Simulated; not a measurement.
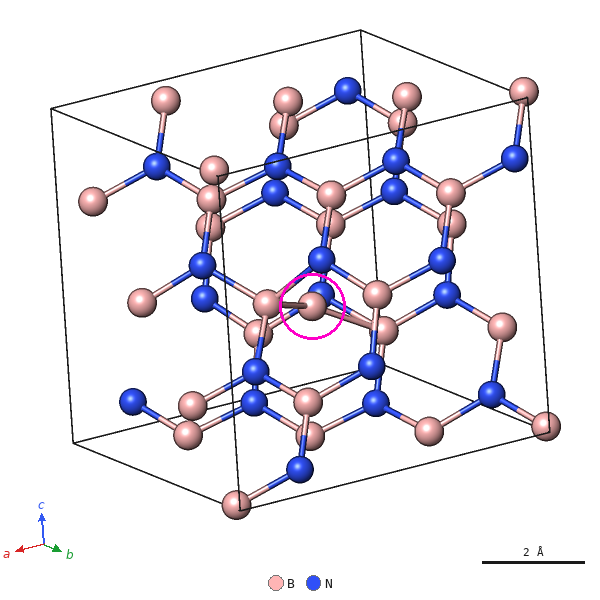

Crystal structure, ball-and-stick style, seen from a general direction. Lines trace the edges of the supercell. The host is BN, in a cell of 32 sites, and the cell is neutral. A ring marks the defect's site.

> What defect is present?

An interstitial boron atom. It is bonded to two B and one N (about 1.7 Å to B, 1.5 Å to N).

Computational set-up: DFT PBE+D3(BJ), scalar-relativistic, plane waves, PAW, 420 eV cutoff, a 2×2×2 mesh of k-points, Gaussian smearing of 0.01 eV, collinear spins.

> Does a spin moment come with the defect?

Yes, a net moment of 1.0 μB per cell in this solution.

The atoms were relaxed in the host's cell with the program, DFT PBE+D3(BJ), scalar-relativistic, plane waves, PAW.

Run time: the PBE+D3(BJ) relaxation behind this (33 atoms in its input) took 1.9 min of wall time on 4 threads of Intel Xeon 6975P-C (Granite Rapids), with a peak memory of 0.93 GiB. The machine was shared, and the program was a development build.
